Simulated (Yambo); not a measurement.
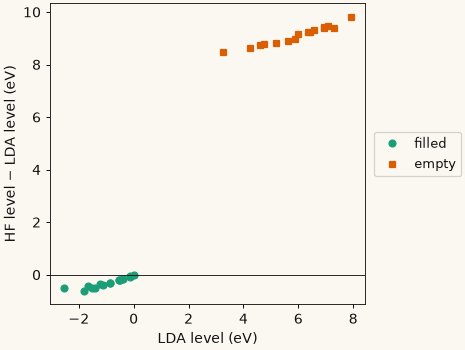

Change of each level from LDA to HF against its LDA energy, both sets counted from their own valence top. Levels over 8 eV under the top or 5 eV above the conduction bottom aren't drawn.

System: zincblende AlN, space group F-43m (No. 216), 2 atoms in the primitive cell; cubic a = 4.368 Å. Starting point: LDA, PseudoDojo 0.4.1 SR LDA standard, no spin polarisation, no spin-orbit coupling, 6×6×6 k mesh, 1143 eV cutoff, fixed occupations (Yambo). Many-body step: HF with cutoff of exchange and Vxc 84 Ry.

### What does HF do to the gap?

Over the k points that were corrected, the smallest gap goes from 3.26 eV in LDA (Γ to X) to 11.74 eV in HF (Γ to X), a change of +8.48 eV (+260 %).

### Is the correction a rigid shift of the empty levels?

Counted from the valence top, the lowest empty level moves by +8.63 eV at Γ, +8.48 eV at X and +9.39 eV at L; over the 16 points that were corrected the shifts run from +8.48 to +9.81 eV: a spread of 1.33 eV on a mean of 9.11 eV, so one scissor shift doesn't describe this level. Only two empty levels a point were corrected, so a higher one could drop under them. The top filled level also moves against the valence top, by −0.61 eV at X.

### Is the valence band stretched or squeezed?

Down to 2.5 eV under the top, the filled levels drop by about 0.24 eV more for each eV of depth, so the valence band is stretched by about 24 %.

| k point | LDA direct gap (eV) | HF direct gap (eV) |
| --- | --- | --- |
| Γ | 4.24 | 12.87 |
| X | 5.05 | 14.15 |
| L | 7.77 | 17.36 |

Hartree-Fock has no screening and overstates gaps by far. The k mesh is thin for exact exchange. The usual form of AlN is wurtzite.

Cost: the Yambo run behind this (2 atoms in its input) needed 7.5 s of wall time on one thread of Arm Neoverse V1. The host was shared with other jobs, which can slow a run. The ground-state run before it isn't counted.
